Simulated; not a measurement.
Here is a crystal structure:

```xyz
8
Lattice="5.6575 0.0000 0.0000 0.0000 5.6575 0.0000 0.0000 0.0000 5.6575" Properties=species:S:1:pos:R:3 pbc="T T T"
Ge    0.0000    0.0000    0.0000
Ge    1.4144    4.2432    4.2432
Ge    0.0000    2.8288    2.8288
Ge    1.4144    1.4144    1.4144
Ge    2.8288    0.0000    2.8288
Ge    4.2432    4.2432    1.4144
Ge    2.8288    2.8288    0.0000
Ge    4.2432    1.4144    4.2432
```

Q: Say what kind of structure these coordinates give.

A: The element is germanium. Space group: Fd-3m (No. 227). Lattice: face-centred cubic. The structure is of the kind named diamond. The cell holds eight atoms. Each Ge is bonded to four Ge in a tetrahedral arrangement at 2.45 Å. The bonds build a three-dimensional framework.

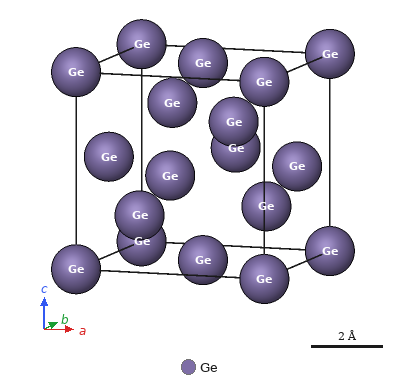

The figure gives a spheres-only picture of the atoms, viewed slightly off an axis. The edges of the conventional unit cell are marked.

The structure was taken from a measured structure from the Crystallography Open Database. Earlier steps of the study may have refined or changed the cell and positions. A calculation with the program used it as input.

Run time: the PBEsol single point behind this (16 atoms in its input) took 1.3 s of wall time on 4 threads of Intel Xeon 6975P-C (Granite Rapids), with a peak memory of 0.79 GiB. Launch command: `dft run input.yaml --threads 4 --pin off --max-ram 5120MiB --backend cpu --events-out ev --progress --plain --runs-dir out`. The host was shared with other jobs. The program was a development build.
